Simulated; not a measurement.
System: Pt on a slab of content TiSi₂.

Structure:
```yaml
crystal:
  lattice:
    - [3.51700, 0.00000, 0.00000]
    - [0.00000, 3.55560, 0.00000]
    - [0.00000, 0.00000, 28.38290]
  atoms:
    - { symbol: Si, position: [0.00000, 0.25000, 0.29948] }
    - { symbol: Si, position: [0.50000, 0.75000, 0.29974] }
    - { symbol: Ti, position: [0.50000, 0.25000, 0.36898] }
    - { symbol: Si, position: [0.00000, 0.75000, 0.38897] }
    - { symbol: Si, position: [0.00000, 0.25000, 0.44539] }
    - { symbol: Ti, position: [0.50000, 0.75000, 0.46538] }
    - { symbol: Si, position: [0.50000, 0.25000, 0.53509] }
    - { symbol: Si, position: [0.00000, 0.75000, 0.53560] }
    - { symbol: Ti, position: [0.00000, 0.25000, 0.60438] }
    - { symbol: Si, position: [0.50000, 0.75000, 0.62815] }
    - { symbol: Si, position: [0.50000, 0.25000, 0.69037] }
    - { symbol: Ti, position: [0.00000, 0.75000, 0.69557] }
```

One of the inputs:
```
crystal:
  lattice:
    - [3.5170495999, 0.0, 0.0]
    - [0.0, 3.5556151813, 0.0]
    - [0.0, 0.0, 30.3828910987]
  atoms:
    - { symbol: Si, position: [0.0, 0.25, 0.2797627116] }
    - { symbol: Si, position: [0.5, 0.75, 0.280008912] }
    - { symbol: Ti, position: [0.5, 0.25, 0.3446952113] }
    - { symbol: Si, position: [0.0, 0.75, 0.3633653498] }
    - { symbol: Si, position: [0.0, 0.25, 0.4160734517] }
    - { symbol: Ti, position: [0.5, 0.75, 0.4347435902] }
    - { symbol: Si, position: [0.5, 0.25, 0.4998654146] }
    - { symbol: Si, position: [0.0, 0.75, 0.5003448701] }
    - { symbol: Ti, position: [0.0, 0.25, 0.564598239] }
    - { symbol: Si, position: [0.5, 0.75, 0.5867983885] }
    - { symbol: Si, position: [0.5, 0.25, 0.6449272869] }
    - { symbol: Ti, position: [0.0, 0.75, 0.6497818455] }
    - { symbol: Pt, position: [0.0, 0.25, 0.7281154048] }
basis:
  ecutwfc: 420
kpoints:
  mp_grid: { grid: [8, 8, 1] }
hamiltonian:
  xc: pbesol
scf:
  occupations: { method: gaussian, width: 0.1 }
output:
  forces: true
  eigenvalues: true
  write_density: true
  write_potential: true
  elf: true
  volumetric_format: npy
relax:
  adjacent_minimum: "off"
  f_tol: 0.03
  max_steps: 70
  constraints: [{ sites: [0, 1, 2, 3, 4, 5] }]
efield:
  axis: 3
  dipole_correction: true
  ramp_width: 0.04
```

Launched with:
```bash
dft run input.yaml --threads 1 --pin off --max-ram 2560MiB --backend cpu --events-out ev --progress --plain --runs-dir out
```

Computed with an electronic-structure code: adsorption at several starting sites on a slab cut from the named crystal, one adsorbate a surface cell, the lower planes held, the adsorption energy counts from the clean slab and the free, spin-polarised adsorbate, negative where bound, plane waves with PAW datasets, Γ-centred k mesh. Level: PBEsol, no spin polarisation.

```tsv
setting	value
crystal formula	TiSi2
crystal space group number	63
Miller index h	0
Miller index k	1
Miller index l	0
top plane	Ti
bottom plane	Si
planes	10
surface cell	(1, 1)
slab thickness as cut	11.38 Å
vacuum	17 Å
surface area	12.51 Å²
wave cutoff	420 eV
k mesh	8×8×1
occupations	Gaussian
smearing width	0.1 eV
boundary	dipole corrected
adsorbate	Pt
```

Sites are named by a rule of distances and placed in fractions of the cell vectors a and b; the slab's top layers relax too; key: 1 = top site at (0.00, 0.75); 2 = hollow site at (0.00, 0.25); 3 = bridge site at (0.25, 0.00).

What does the calculation give for the adsorption energy of each starting site?

The adsorbate slid sideways from no. 3 (by 1.3 Å). Among these starts the lowest is no. 3, at −6.495 eV; the next, no. 2, is 0.179 eV higher.

```csv
starting site,adsorption energy (eV),height over highest slab atom (Å),lateral move (Å),dipole change (e Å)
no. 1,-5.176,2.222,0.00,-0.074
no. 2,-6.316,1.749,0.00,-0.061
no. 3,-6.495,1.409,1.26,-0.090
```

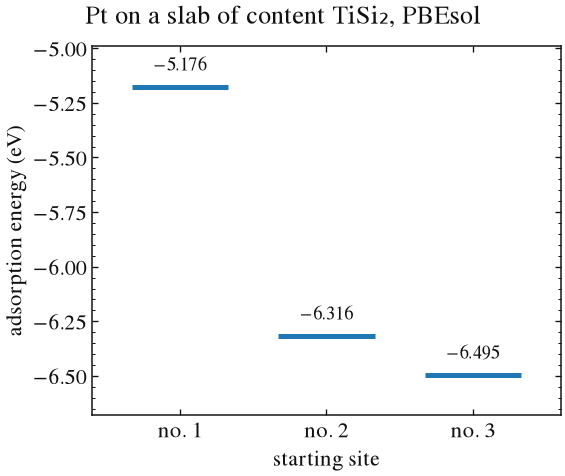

Limits of the calculation: xc potential rough in thin density.

Cost: 4 timed runs behind this (PBEsol relaxation; inputs of 12 to 13 atoms) took 4.1 to 16 min of wall time each, on one thread of Intel Xeon Platinum 8375C (Ice Lake) or Intel Xeon Platinum 8488C (Sapphire Rapids). The hosts were shared with other jobs. The program was a development build.
